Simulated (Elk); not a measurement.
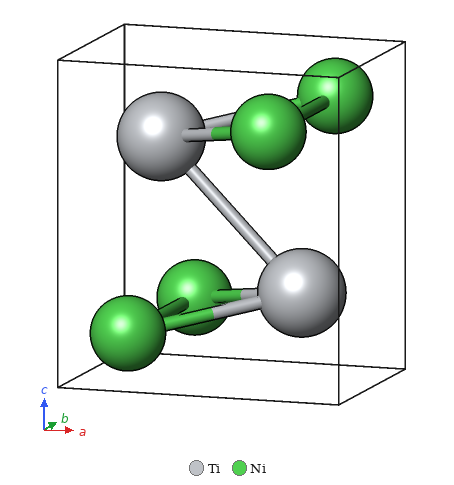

The crystal in a ball-and-stick representation, seen slightly off an axis. Lines trace the edges of the conventional unit cell. Cell: a = 4.192 Å, b = 2.930 Å, c = 4.706 Å, α = 90.00°, β = 90.00°, γ = 90.00°.

Write a short crystallographic description.

- The formula is TiNi.
- The atoms follow space group Pmma (No. 51); the Bravais lattice is primitive orthorhombic.
- Cell content 2 Ti, 2 Ni; Z = 2.

The cell started as a structure listed in the Materials Project. The cell was then strained or its atoms displaced on purpose. It was the input of a calculation with Elk.

Timing: the Elk run behind this (4 atoms in its input) took 6 min of wall time on one thread of Arm Neoverse N1. Launch command: `OMP_NUM_THREADS=1 elk`. The host was shared with other jobs.
